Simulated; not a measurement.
YAu: several calculations on one system

Part 1: Relaxation

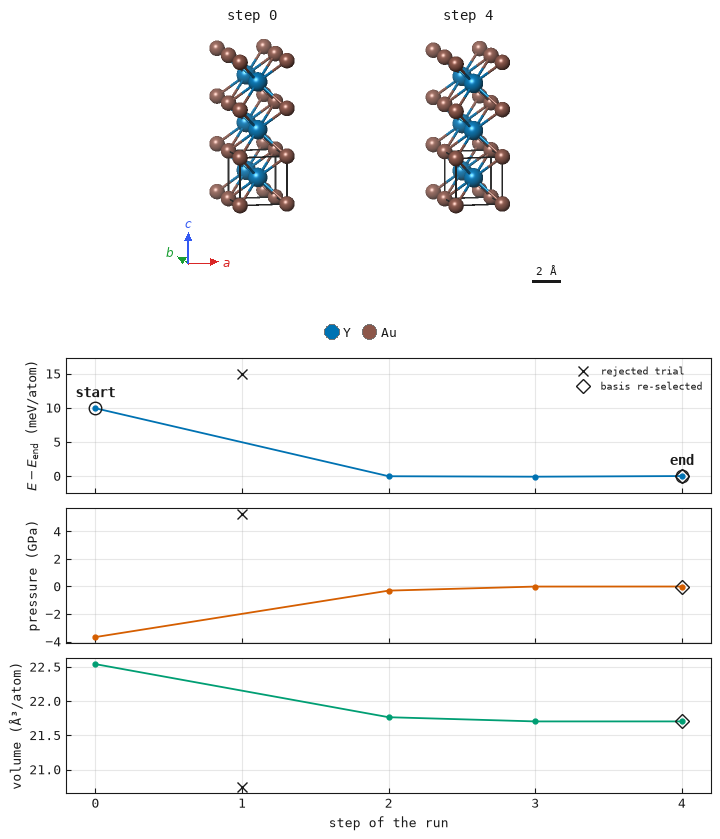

First and last geometry of a relaxation of a crystal of YAu (set up in Pm-3m), with the history of the run. A ball-and-stick model of the cell of the calculation, repeated 1 × 2 × 3 with one cell outlined, seen slightly off an axis.

All numbers below come from an electronic-structure code, DFT LDA, scalar-relativistic, plane waves, PAW. Settings: plane-wave cutoff 420 eV; k-point mesh 12 × 12 × 12; occupations gaussian; smearing width 0.1 eV; no spin polarisation; cell and atoms relaxed; force threshold 0.005 eV/Å; at most 80 steps.

**Did the run converge, and what did it change?**

It converged. No atom moves by more than 0.005 Å relative to the cell. The volume changes by −3.7 %, with a = b = c 3.559 → 3.514 Å (−1.3 %). Among the contacts that change: Y–Y 3.559 → 3.514 Å, Au–Y 3.082 → 3.044 Å. The space group stays Pm-3m (No. 221). After 2 accepted moves (4 points after the start) the energy has fallen by 9.9 meV per atom. All forces vanish by symmetry, so only the cell relaxes. Pressure: −3.67 GPa at the start and 0.00 GPa at the end. The line search rejected the trial step at point 1 of the run, counted from 0. At 1 point the geometry stayed and the basis and grid were re-selected for the new cell (energy shift of 0.1 meV per atom at most each time).

Part 2: Relaxation

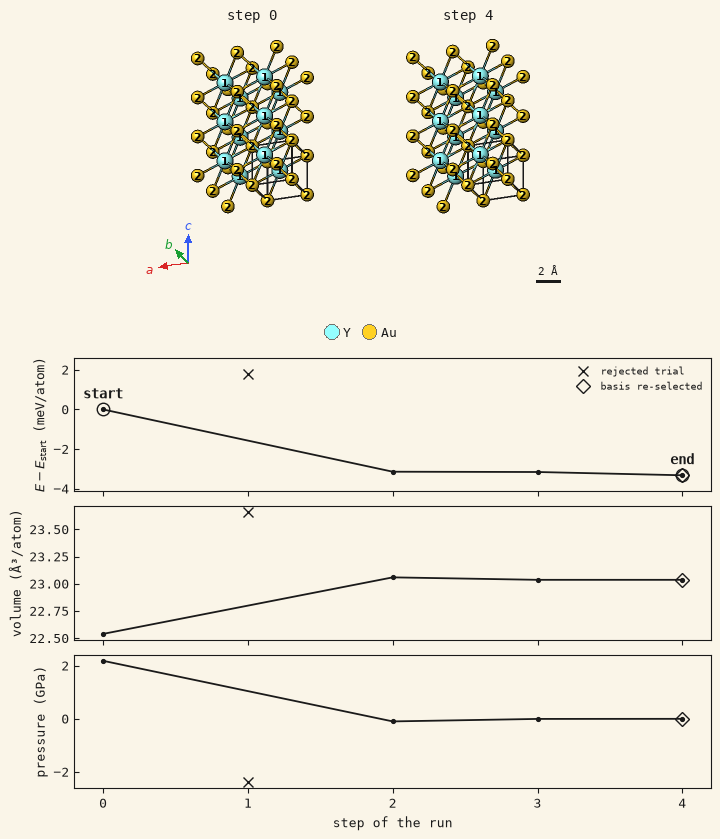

First and last geometry of a relaxation of solid YAu (set up in Pm-3m), with the history of the run. Style: ball-and-stick. Shown: the cell of the calculation, repeated 2 × 2 × 3 with one cell outlined, from a free direction.

Method: DFT r2SCAN, scalar-relativistic, plane waves, PAW.

Input file:
```yaml
crystal:
  lattice:
    - [3.559, 0.0, 0.0]
    - [0.0, 3.559, 0.0]
    - [0.0, 0.0, 3.559]
  atoms:
    - { symbol: "Y", position: [0.5, 0.5, 0.5] }
    - { symbol: Au, position: [0.0, 0.0, 0.0] }
basis:
  ecutwfc: 500
kpoints:
  mp_grid: { grid: [12, 12, 12] }
hamiltonian:
  xc: r2scan
scf:
  occupations: { method: gaussian, width: 0.1 }
output:
  forces: true
  stress: true
  eigenvalues: true
relax:
  adjacent_minimum: "off"
  f_tol: 0.005
  max_steps: 80
  cell: { stress_tol: 0.05 }
```

Run as
```bash
dft run input.yaml --threads 1 --pin off --max-ram 2560MiB --backend cpu --events-out ev --progress --plain --runs-dir out
```

### What do the curves and the structures tell?

It converged. The atoms keep their places relative to the cell (all moves are under 0.005 Å). Cell: a = b = c 3.559 → 3.585 Å (+0.7 %). Volume +2.2 %. Near-neighbour distances that change, for instance: Y1–Y1 3.559 → 3.585 Å, Y1–Au2 3.082 → 3.105 Å. The space group stays Pm-3m (No. 221). After 2 accepted moves (4 points after the start) the energy has fallen by 3.3 meV per atom. All forces vanish by symmetry, so only the cell relaxes. Pressure: 2.18 GPa at the start and 0.00 GPa at the end. The line search rejected the trial step at point 1 of the run, counted from 0. The SCF was repeated once at an unchanged geometry on a basis and grid sized afresh for the cell, which shifted the energy by 0.2 meV per atom at most. The run took 44 s on 1 thread of Arm Neoverse V2, with other jobs on the host, peak memory 0.47 GiB.

Part 3: A change

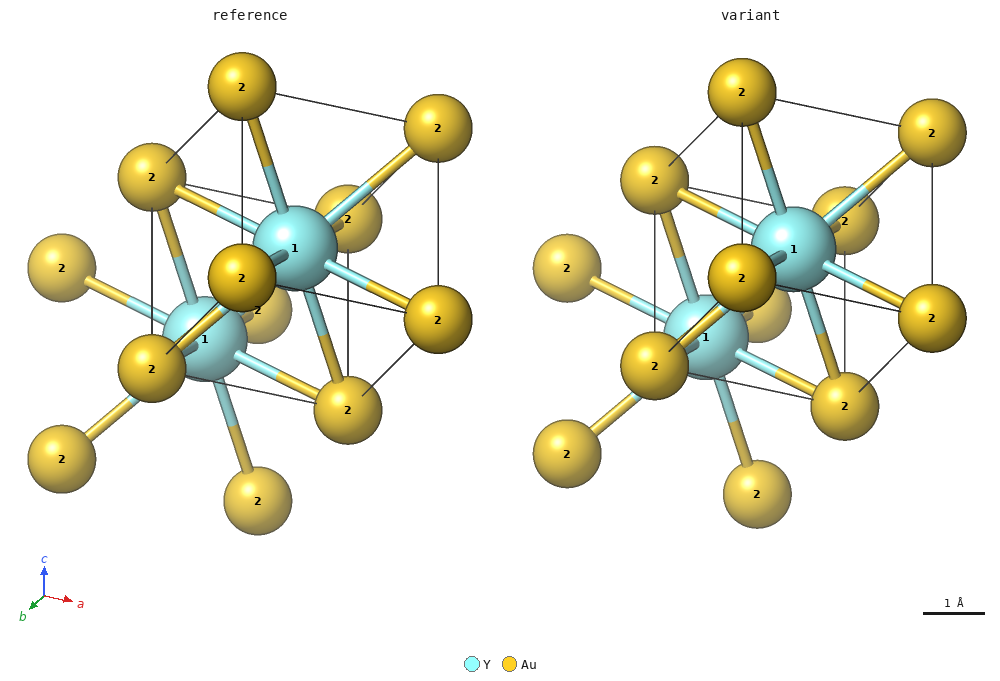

Left: solid YAu (set up in Pm-3m). Right: the same structure after one change, at the same scale. The picture is a ball-and-stick view of the cell of the calculation, repeated 1 × 2 × 1 with one cell outlined, seen from a free direction.

Method: DFT r2SCAN, scalar-relativistic, plane waves, PAW. Set-up: plane-wave cutoff 500 eV; k-point mesh 14 × 14 × 14; occupations gaussian; smearing width 0.1 eV; no spin polarisation.

Q: What was changed?

A: Equal strain along all axes, −3.0 %, is applied. Symmetry leaves the atoms no freedom, so this is a single point.

Q: How do the computed properties respond?

A: Near-neighbour distances before and after: Au–Y 3.105 → 3.012 Å. The space group stays Pm-3m (No. 221). It costs 63.1 meV per atom. Pressure: 0.1 GPa before, 10.8 GPa after. All forces vanish by symmetry.
